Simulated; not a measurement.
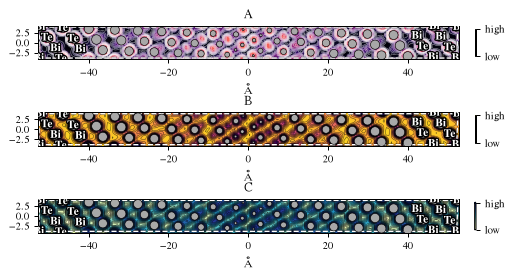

Bi8Te9: 3 fields on the (111) plane of the conventional cell, with unlabelled colour scales. Grey discs cover the atomic cores.

Space group R-3m; a structure from a database of computed crystals, not necessarily the ambient phase.

These are results of DFT, r2SCAN, plane-wave PAW, default files, scalar-relativistic, not measurements.

Which field does each panel show? The fields are: electron localisation function, electrostatic potential energy of an electron and valence pseudo-density.

Answer. Panel A: electron localisation function. Panel B: electrostatic potential energy of an electron (low next to the atoms, rising into the space between them). Panel C: valence pseudo-density. From the grid: Bi–Bi (3.08 Å): ρ is about 0.3 e/Å³ halfway; the ELF reaches about 0.55 near the midpoint. Bi–Te (3.11 Å): ρ is about 0.27 e/Å³ halfway; the ELF peaks at about 0.70 in the valence shell of Te, 1.3 Å from its nucleus, and drops to about 0.35 between the two atoms.

Time and hardware: the run behind this (17 atoms in its input) took 46 min on 2 threads of Arm Neoverse N1, with a peak memory of 4.9 GiB. The command was `dft run input.yaml --threads 2 --pin off --max-ram 5120MiB --backend cpu --events-out ev --progress --plain --runs-dir out`. The host was shared, and the program was a development build.
